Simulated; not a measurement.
# Geometry relaxation of Cu

Cu (slab, 3 atoms in the cell), computed with DFT PBE+D3(BJ), scalar-relativistic, plane waves, PAW, PAW set soft_1, no spin polarisation.

The structure derives from an entry of the Crystallography Open Database. The input holds or restrains some coordinates. Figures and captions count atoms from 1; the log counts them from 0 in places.

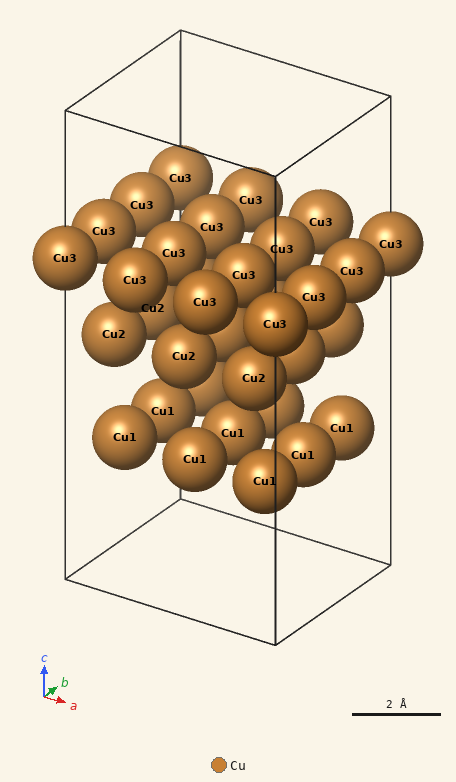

*The input geometry (spheres-only view of the 3 × 3 repeat of the cell, with the vacuum cut short, seen slightly off an axis; atoms are numbered from 1 in the order of the input). An atom can appear more than once, as a periodic image.*

**The input**
```yaml
crystal:
  lattice:
    - [2.5189143994, 0.0, 0.0]
    - [-1.2594571997, 2.1814438598, 0.0]
    - [0.0, 0.0, 18.1133699895]
  atoms:
    - { symbol: Cu, position: [0.6666666667, 0.3333333333, 0.3864548675] }
    - { symbol: Cu, position: [0.3333333333, 0.6666666667, 0.5] }
    - { symbol: Cu, position: [0.0, 0.0, 0.6135451325] }
basis:
  ecutwfc: 420
kpoints:
  mp_grid: { grid: [12, 12, 1] }
hamiltonian:
  xc: pbe
  pseudopotentials: { kind: paw, paw: { folder: soft_1 } }
  dispersion: d3bj
scf:
  occupations: { method: gaussian, width: 0.1 }
output:
  forces: true
  eigenvalues: true
relax:
  adjacent_minimum: "off"
  f_tol: 0.03
  max_steps: 50
  constraints: [{ sites: [0] }]
efield:
  axis: 3
  dipole_correction: true
  ramp_width: 0.04
```

Launch command:
```bash
dft run input.yaml --threads 4 --pin off --max-ram 12288MiB --backend cpu --events-out ev --progress --plain --runs-dir out
```

**Output**
```
Engine: dft, aarch64-unknown-linux-gnu
Pseudopotentials: kind: paw
Pseudopotential: Cu, paw, valence charge 19, recommended cutoff 420 eV (normal), [file]
Functional definition: PBE
  parameter kappa = 0.804
  parameter beta = 0.06672455060314922
  exchange = pbe_x(kappa = kappa, mu = beta*pi^2/3)
  correlation = pbe_c(beta = beta)
Crystal: 3 atoms, lattice volume = 99.531 Å³
Basis set: ecut = 420 eV, 1963 PW (Γ), exchange–correlation on 36×36×250 points (8 copies of the dense FFT grid, shifted against one another)
Bands: 35, of which v1, the nominal top of the filled ones, is band 29 counted from 1 (28 counted from 0)
Symmetry: 6 space group operations
k-points: 19 of 144 (time reversal used)
Non-local potential: Cu, projectors of the file, l = 0: 3, l = 1: 2, l = 2: 3, l = 3: 1
PAW form: soft (Blöchl's): semilocal exchange-correlation on the pseudo side does not see the compensation charge
PAW one-centre angular grid: Cu, 590 points (default); XC on 64 Gauss nodes
Initial density: superposition of atomic densities (neutral atoms: chi_scale 0, normalization atom)
Initial wavefunctions: pseudopotential atomic-orbital guess
Functional: x = pbe(κ = 0.804, μ = 0.2195149727645171), c = pbe(β = 0.06672455060314922)
SCF iter   1: F=—  HF=-19878.263892 eV  |F-HF|=—  |Δ(HF+E_count)|=         —  Δρ=1.53e-1  dr2=1.40e1  ethr=3.10e-3  p=0.000 e·Å  D=8.77e-14 V/Å  ΔV_dip=-0.00 eV  dr2_dipole=6.48e-9  V_vac-E_F(+/−)=4.40/4.40 eV  ⟨swp⟩=8.3  Hψ=3058  notcnv=0
efield: sawtooth ramp at fractional position 0.9800 (placed from the atoms, in the widest stretch of the axis that holds none; the zero of the levels goes with the place), width 0.0400; the density the first Hamiltonian is built on has a dipole p = 0.000 e·Å; the dipole correction subtracts the counter field D = 8.77e-14 V/Å, which shifts the + side's vacuum level by -0.00 eV against the − side's; the planar-averaged density in the ramp window peaks in size at 6.1e-5 e/Å³
preconditioner: auto → LDOS  [metal: Δε(μ)=0.064 eV  Ē_g=7.932 eV  σ=0.100 eV  W_gap=0.33  n_scr=14 (ndim 8)  ℏωp=21.4 eV  f_vac=0.599  D(μ)=1.72/eV (n_scr^D=10)  β→1.0]
SCF iter   2: F=—  HF=-19890.116437 eV  |F-HF|=—  |Δ(HF+E_count)|=    1.19e1  Δρ=2.85e-1  dr2=4.20e1  ethr=3.10e-3  p=0.000 e·Å  D=2.83e-5 V/Å  ΔV_dip=-0.00 eV  dr2_dipole=1.55e-7  V_vac-E_F(+/−)=3.38/3.38 eV  ⟨swp⟩=4.0  Hψ=2178  notcnv=0  defer=24  recentre
SCF iter   3: F=—  HF=-19876.034532 eV  |F-HF|=—  |Δ(HF+E_count)|=    1.41e1  Δρ=5.12e-2  dr2=1.66e0  ethr=3.10e-3  p=-0.000 e·Å  D=-1.47e-5 V/Å  ΔV_dip=0.00 eV  dr2_dipole=3.71e-9  V_vac-E_F(+/−)=4.55/4.55 eV  ⟨swp⟩=4.0  Hψ=1884  notcnv=0  defer=30
SCF iter   4: F=—  HF=-19875.797412 eV  |F-HF|=—  |Δ(HF+E_count)|=   2.37e-1  Δρ=1.81e-2  dr2=1.98e-1  ethr=2.91e-3  p=-0.000 e·Å  D=-7.02e-6 V/Å  ΔV_dip=0.00 eV  dr2_dipole=1.42e-10  V_vac-E_F(+/−)=4.53/4.53 eV  ⟨swp⟩=2.0  Hψ=1173  notcnv=0  defer=28
SCF iter   5: F=—  HF=-19875.763360 eV  |F-HF|=—  |Δ(HF+E_count)|=   3.41e-2  Δρ=3.65e-3  dr2=8.48e-3  ethr=3.47e-4  p=-0.000 e·Å  D=-1.19e-5 V/Å  ΔV_dip=0.00 eV  dr2_dipole=3.20e-11  V_vac-E_F(+/−)=4.63/4.63 eV  ⟨swp⟩=2.0  Hψ=1172  notcnv=0  defer=28
SCF iter   6: F=—  HF=-19875.771504 eV  |F-HF|=—  |Δ(HF+E_count)|=   8.14e-3  Δρ=1.70e-3  dr2=2.97e-3  ethr=1.49e-5  p=-0.000 e·Å  D=-7.54e-6 V/Å  ΔV_dip=0.00 eV  dr2_dipole=7.89e-11  V_vac-E_F(+/−)=4.71/4.71 eV  ⟨swp⟩=2.1  Hψ=1048  notcnv=0  defer=28
SCF iter   7: F=—  HF=-19875.771960 eV  |F-HF|=—  |Δ(HF+E_count)|=   4.55e-4  Δρ=1.64e-4  dr2=5.46e-5  ethr=5.21e-6  p=-0.000 e·Å  D=-4.98e-6 V/Å  ΔV_dip=0.00 eV  dr2_dipole=2.73e-10  V_vac-E_F(+/−)=4.77/4.77 eV  ⟨swp⟩=2.0  Hψ=947  notcnv=0  defer=28
SCF iter   8: F=—  HF=-19875.772020 eV  |F-HF|=—  |Δ(HF+E_count)|=   6.06e-5  Δρ=1.79e-4  dr2=3.70e-5  ethr=3.95e-8  p=0.000 e·Å  D=1.38e-6 V/Å  ΔV_dip=-0.00 eV  dr2_dipole=2.63e-12  V_vac-E_F(+/−)=4.79/4.79 eV  ⟨swp⟩=11.7  Hψ=3297  notcnv=0
SCF iter   9: F=-19875.772018 eV  HF=-19875.772019 eV  |F-HF|=8.39e-7  |Δ(HF+E_count)|=   1.15e-6  Δρ=5.53e-5  dr2=2.78e-6  ethr=3.95e-8  p=-0.000 e·Å  D=-7.12e-6 V/Å  ΔV_dip=0.00 eV  dr2_dipole=1.07e-10  V_vac-E_F(+/−)=4.80/4.80 eV  ⟨swp⟩=6.1  Hψ=2630  notcnv=0
WARN: efield: at this solve's end the planar-averaged density reaches 5.90e-5 e/Å³ inside the ramp window [0.9248, 0.0752] (bound 1e-5 e/Å³), and -5.86e-5 e/Å³ on another of its planes; by the running means of the window's planes the mean density over a ramp is at most 1.24e-5 e/Å³, which is held to the bound (the quickstart, § The vacuum guard, A window that rings); the window's nearer edge stands 5.64 Å from this solve's nearest atom along the axis. Its work functions, free energy, forces, stress, dipole, levels and responses can be off, and this figure does not tell by how much. A short vacuum, a low `basis.ecutwfc` or `basis.ecutrho_ratio` and negative occupations (`scf.occupations.method`) can put density there. See the manual's quickstart, § The vacuum guard
SCF 1 converged in 9 iterations: F = -19875.772018 eV  dr2 = 2.78e-6
  greatest PAW one-centre occupation: 1.000 electrons in one spin orbital (limit 2), on the Cu atom at site 0 (counted from 0), in its partial waves of l = 0
relax step   1: F+E_penalty+E_count = -19875.77201821 eV  Δ(F+E_penalty+E_count) = +0.000e0 eV  max|allowed force component| = 4.464e-2 eV/Å  Δτ_max = 0.0000 Å  (9 SCF iters, dr2 threshold 2.25e-5 eV, accepted)
Initial density: handed on by an earlier stage of this run
Initial wavefunctions: those handed on with the density
iter 1 solved again at ethr=5.68e-7 eV; its pass at ethr=3.10e-3 eV (dr2=3.24e-4 eV) is discarded
SCF iter   1: F=—  HF=-19875.772418 eV  |F-HF|=—  |Δ(HF+E_count)|=         —  Δρ=7.49e-4  dr2=3.21e-4  ethr=5.68e-7  p=-0.000 e·Å  D=-6.46e-6 V/Å  ΔV_dip=0.00 eV  dr2_dipole=5.69e-7  V_vac-E_F(+/−)=4.80/4.80 eV  ⟨swp⟩=2.5  Hψ=2187  notcnv=0  defer=27
efield: sawtooth ramp at fractional position 0.9800 (handed on by an earlier solve), width 0.0400; the density the first Hamiltonian is built on has a dipole p = -0.000 e·Å; the dipole correction subtracts the counter field D = -6.46e-6 V/Å, which shifts the + side's vacuum level by +0.00 eV against the − side's; the planar-averaged density in the ramp window peaks in size at 6.2e-5 e/Å³
preconditioner: auto → LDOS  [metal: Δε(μ)=0.043 eV  Ē_g=8.690 eV  σ=0.100 eV  W_gap=0.24  n_scr=14 (ndim 8)  ℏωp=21.4 eV  f_vac=0.599  D(μ)=3.62/eV (n_scr^D=14)  β→1.0]
SCF iter   2: F=—  HF=-19875.772357 eV  |F-HF|=—  |Δ(HF+E_count)|=   6.10e-5  Δρ=4.58e-4  dr2=3.15e-4  ethr=5.64e-7  p=0.000 e·Å  D=3.93e-4 V/Å  ΔV_dip=-0.01 eV  dr2_dipole=5.32e-5  V_vac-E_F(+/−)=4.80/4.81 eV  ⟨swp⟩=2.0  Hψ=1133  notcnv=0  defer=27
SCF iter   3: F=—  HF=-19875.772334 eV  |F-HF|=—  |Δ(HF+E_count)|=   2.31e-5  Δρ=4.29e-4  dr2=1.58e-4  ethr=5.53e-7  p=0.000 e·Å  D=5.18e-5 V/Å  ΔV_dip=-0.00 eV  dr2_dipole=1.21e-5  V_vac-E_F(+/−)=4.81/4.81 eV  ⟨swp⟩=2.0  Hψ=971  notcnv=0  defer=27
SCF iter   4: F=—  HF=-19875.772321 eV  |F-HF|=—  |Δ(HF+E_count)|=   1.31e-5  Δρ=1.12e-4  dr2=4.48e-5  ethr=2.77e-7  p=0.000 e·Å  D=1.08e-4 V/Å  ΔV_dip=-0.00 eV  dr2_dipole=7.66e-6  V_vac-E_F(+/−)=4.80/4.81 eV  ⟨swp⟩=2.3  Hψ=926  notcnv=0  defer=27
SCF iter   5: F=—  HF=-19875.772305 eV  |F-HF|=—  |Δ(HF+E_count)|=   1.64e-5  Δρ=9.56e-5  dr2=2.20e-5  ethr=7.86e-8  p=0.000 e·Å  D=7.72e-5 V/Å  ΔV_dip=-0.00 eV  dr2_dipole=3.89e-6  V_vac-E_F(+/−)=4.81/4.81 eV  ⟨swp⟩=2.1  Hψ=749  notcnv=0  defer=27
SCF iter   6: F=—  HF=-19875.772304 eV  |F-HF|=—  |Δ(HF+E_count)|=   1.08e-6  Δρ=7.47e-5  dr2=7.26e-6  ethr=3.86e-8  p=0.000 e·Å  D=2.05e-5 V/Å  ΔV_dip=-0.00 eV  dr2_dipole=8.56e-7  V_vac-E_F(+/−)=4.81/4.81 eV  ⟨swp⟩=2.1  Hψ=865  notcnv=0  defer=27
SCF iter   7: F=—  HF=-19875.772304 eV  |F-HF|=—  |Δ(HF+E_count)|=   1.20e-7  Δρ=1.99e-5  dr2=6.46e-7  ethr=1.27e-8  p=0.000 e·Å  D=1.23e-6 V/Å  ΔV_dip=-0.00 eV  dr2_dipole=1.06e-7  V_vac-E_F(+/−)=4.81/4.81 eV  ⟨swp⟩=1.8  Hψ=754  notcnv=0  defer=27
SCF iter   8: F=—  HF=-19875.772304 eV  |F-HF|=—  |Δ(HF+E_count)|=   4.35e-7  Δρ=1.40e-5  dr2=3.20e-7  ethr=1.13e-9  p=-0.000 e·Å  D=-4.01e-6 V/Å  ΔV_dip=0.00 eV  dr2_dipole=4.89e-8  V_vac-E_F(+/−)=4.81/4.81 eV  ⟨swp⟩=2.1  Hψ=905  notcnv=0  defer=27
SCF iter   9: F=—  HF=-19875.772304 eV  |F-HF|=—  |Δ(HF+E_count)|=   1.32e-7  Δρ=7.28e-6  dr2=1.59e-7  ethr=5.62e-10  p=-0.000 e·Å  D=-2.67e-6 V/Å  ΔV_dip=0.00 eV  dr2_dipole=3.60e-8  V_vac-E_F(+/−)=4.81/4.81 eV  ⟨swp⟩=1.3  Hψ=653  notcnv=0  defer=27
SCF iter  10: F=-19875.772304 eV  HF=-19875.772304 eV  |F-HF|=1.85e-8  |Δ(HF+E_count)|=   3.14e-8  Δρ=4.65e-6  dr2=5.23e-8  ethr=1.75e-10  p=-0.000 e·Å  D=-3.35e-6 V/Å  ΔV_dip=0.00 eV  dr2_dipole=1.03e-8  V_vac-E_F(+/−)=4.81/4.81 eV  ⟨swp⟩=9.4  Hψ=2635  notcnv=0
WARN: efield: at this solve's end the planar-averaged density reaches -6.14e-5 e/Å³ inside the ramp window [0.9248, 0.0752] (bound 1e-5 e/Å³); by the running means of the window's planes the mean density over a ramp is at most 1.29e-5 e/Å³, which is held to the bound (the quickstart, § The vacuum guard, A window that rings); the window's nearer edge stands 5.63 Å from this solve's nearest atom along the axis. Its work functions, free energy, forces, stress, dipole, levels and responses can be off, and this figure does not tell by how much. A short vacuum, a low `basis.ecutwfc` or `basis.ecutrho_ratio` and negative occupations (`scf.occupations.method`) can put density there. See the manual's quickstart, § The vacuum guard
SCF 2 converged in 10 iterations: F = -19875.772304 eV  dr2 = 5.23e-8
relax step   2: F+E_penalty+E_count = -19875.77230436 eV  Δ(F+E_penalty+E_count) = -2.862e-4 eV  max|allowed force component| = 2.967e-2 eV/Å  Δτ_max = 0.0077 Å  (10 SCF iters, accepted)
```

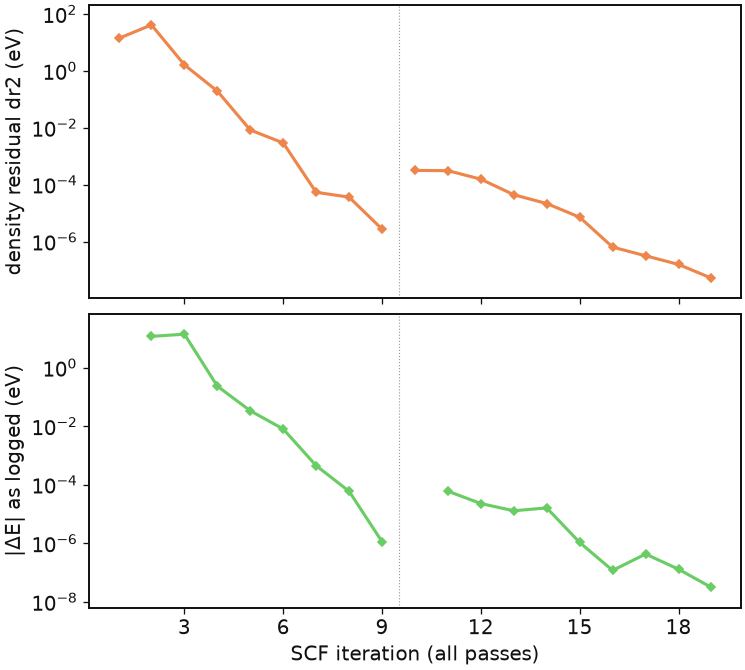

*Convergence of the self-consistent field: density residual dr2 and size of the energy change against the SCF iteration. The dotted lines part the SCF passes of the relaxation: geometry steps, rejected trials and re-solves on a re-selected basis.*

The passes take 9 and 10 iterations.

```
SCF converged after 10 iterations
Free energy (F): -19875.772304 eV
Harris-Foulkes:  -19875.772304 eV  (|F-HF|=1.85e-8)
Internal energy: -19875.754191 eV  (E = F + TS)
E sigma→0 (E₀):  -19875.763248 eV
Entropy (-TS):   -0.018113 eV (-6.038 meV/atom)
Fermi energy:    2.772522 eV
Dipole field:    D = -0.000197 V/Å  (p = -0.000108 e·Å, saw-weighted, corrected)
Work function:   Φ+ = 4.8106 eV   Φ− = 4.8069 eV
Levels:          The Fermi level and band energies are counted from a zero that moves with the ramp; work functions are not
Vacuum region:   at the solve's end the planar-averaged density reaches -6.14e-5 e/Å³ inside the ramp window [0.9248, 0.0752] (bound 1e-5 e/Å³); by the running means of the window's planes the mean density over a ramp is at most 1.29e-5 e/Å³, which is held to the bound (the quickstart, § The vacuum guard, A window that rings)
--- Per-component energies (eV) ---
  E_band       = -1868.986208
  E_kinetic    = 785.563037
  E_local      = -86613.358023  (includes V_loc(G=0)·N_el)
  E_nonlocal   = 2673.887820
  E_hartree    = 41891.046065
  E_xc         = -205.583570
  E_vxc        = -265.299634  (∫ρ·V_xc dr)
  E_paw        = -5448.974228  (= ΣΔE_a)
  E_vpaw       = -2231.851520  (= ΣTr[D̂ρ^β])
  E_aug_tail   = 0.002687  (compensation charges beyond the density's cutoff)
  E_efield     = 0.000000  (sawtooth field / dipole correction)
  E_vefield    = 0.000043  (∫n·V_field dr)
  E_ewald      = 27042.850828
  E_disp       = -1.188809  (pairwise vdW)
  E_smearing   = -0.018113  (= −TS)
  E_closure    = -0.000000  (closes the sum)
  Σ components = -19875.772304   (vs F -19875.772304, Δ=0.00e0)
--- Forces (eV/Å), atoms counted from 1 ---
  atom   1  Cu    -0.00000000    -0.00000000    -0.02976508
  atom   2  Cu     0.00000000    -0.00000000     0.00012683
  atom   3  Cu    -0.00000000     0.00000000     0.02967484
  max |Σ_I F_I| component: 3.66e-5 eV/Å
--- Band table (eV; the first three rows and the last of 19) ---
  k-point 0: bands = ["-109.9165", "-109.5904", "-109.5903", "-67.2753", "-67.2495", "-67.2495", "-66.9331", "-66.9331", "-66.9329", "-66.9329", "-66.9235", "-66.9178", "-6.1678", "-4.1076", "-2.6212", "-0.3380", "-0.3152", "-0.3152", "-0.2319", "-0.0379", "-0.0379", "0.0966", "0.0966", "0.6243", "0.6243", "0.9685", "0.9685", "1.1877", "1.1877", "1.1972", "2.5925", "6.9798", "7.6368", "8.3430", "10.5674"]
  k-point 1: bands = ["-109.9157", "-109.5897", "-109.5895", "-67.2743", "-67.2561", "-67.2511", "-66.9395", "-66.9394", "-66.9347", "-66.9345", "-66.9226", "-66.9174", "-5.9409", "-3.8949", "-2.4481", "-0.4453", "-0.3374", "-0.2935", "-0.2346", "-0.0204", "0.0183", "0.0583", "0.1790", "0.5666", "0.6056", "0.7024", "0.9263", "0.9637", "1.1883", "1.6336", "3.1343", "7.1781", "7.8623", "8.5354", "10.7833"]
  k-point 2: bands = ["-109.9136", "-109.5876", "-109.5874", "-67.2741", "-67.2715", "-67.2556", "-66.9572", "-66.9568", "-66.9392", "-66.9390", "-66.9202", "-66.9161", "-5.2805", "-3.3007", "-1.9933", "-0.6753", "-0.5174", "-0.3334", "-0.1004", "-0.0171", "0.0263", "0.1322", "0.3286", "0.4096", "0.4847", "0.6154", "0.8684", "0.9427", "1.1907", "2.2786", "4.2589", "7.7719", "8.5367", "9.1201", "11.4293"]
  k-point 18: bands = ["-109.9033", "-109.5775", "-109.5774", "-67.3187", "-67.3187", "-67.2587", "-67.0012", "-67.0009", "-67.0008", "-66.9988", "-66.9097", "-66.9096", "-1.2359", "-1.2186", "-1.2186", "-1.0393", "-1.0393", "-0.3509", "-0.0573", "-0.0572", "-0.0182", "0.0116", "0.5692", "0.5693", "1.0565", "1.0565", "1.0996", "6.6101", "6.6101", "7.0817", "7.7082", "9.1151", "9.1152", "11.1790", "11.1790"]
--- Relaxed structure (2 steps of the walk, 2 accepted, 0 SCFs on fresh bases) ---
  F+E_penalty+E_count = -19875.77230436 eV   max|allowed force component| = 2.967e-2 eV/Å
  atoms:
    - { symbol: Cu, position: [0.6666666666666666, 0.33333333333333337, 0.3864548675000001] }
    - { symbol: Cu, position: [0.33333333333333337, 0.6666666666666667, 0.5002117829286391] }
    - { symbol: Cu, position: [2.2637503077243126e-19, 2.2071733999914542e-34, 0.6139704602340885] }
```

**Trajectory as extended XYZ (Å, eV, eV/Å), 2 frames, from step=1 to step=2**
```
3
Lattice="2.5189 0.0000 0.0000 -1.2595 2.1814 0.0000 0.0000 0.0000 18.1134" Properties=species:S:1:pos:R:3:forces:R:3 step=1 energy=-19875.77202
Cu    1.2595    0.7271    7.0000    0.0000   0.0000  -0.0444
Cu    0.0000    1.4543    9.0567    0.0000   0.0000   0.0000
Cu    0.0000    0.0000   11.1134    0.0000   0.0000   0.0446
3
Lattice="2.5189 0.0000 0.0000 -1.2595 2.1814 0.0000 0.0000 0.0000 18.1134" Properties=species:S:1:pos:R:3:forces:R:3 step=2 energy=-19875.77230
Cu    1.2595    0.7271    7.0000    0.0000   0.0000  -0.0298
Cu    0.0000    1.4543    9.0605    0.0000   0.0000   0.0001
Cu    0.0000    0.0000   11.1211    0.0000   0.0000   0.0297
```

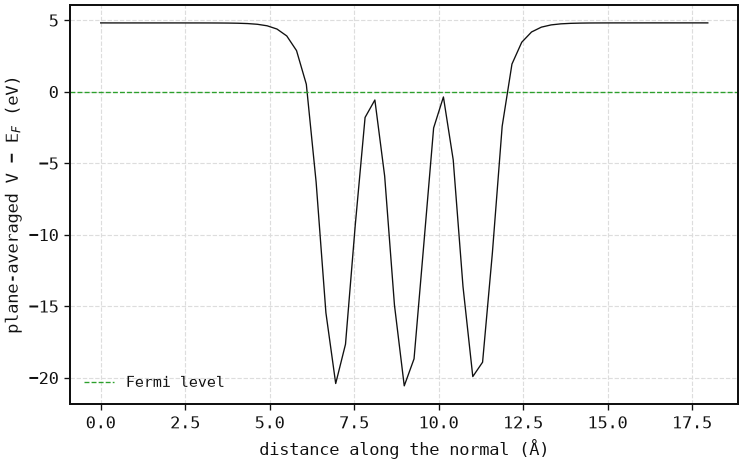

*Plane average of the electrostatic potential energy of an electron across the cell, from the Fermi level.*

The vacuum level lies 4.81 eV above the Fermi level.

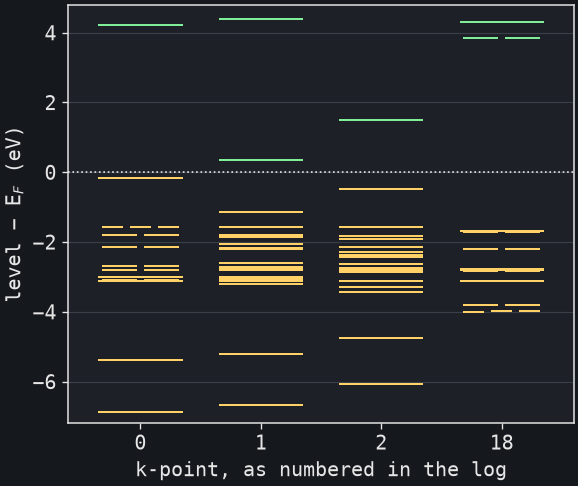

*Kohn–Sham levels near the Fermi level (dotted) at the few k-points that the log prints; levels within 0.02 eV of each other stand side by side.*

The system is metallic on the full mesh.

**Results in brief**

| quantity | value |
| --- | --- |
| outcome | converged under the restraints of the input |
| electrons treated | 57 |
| free energy | −19875.7723 eV |
| work function, top face | 4.81 eV |
| work function, bottom face | 4.81 eV |
| Fermi energy | 2.773 eV |
| gap on the k-point mesh | none (metallic) |
| final volume | 99.53 Å³ |
| work function (upper face) | 4.81 eV |
| largest force (length of the vector) at the end, held atoms and coordinates included | 0.030 eV/Å |
| hardware | 4 threads of Arm Neoverse V2, 24 GiB of memory available, shared host |
| wall time | 3.6 s (CPU time 14 s) |
| peak memory | 0.39 GiB |

Warnings of the run: the density in the vacuum is higher than it should be, so vacuum levels may be off.
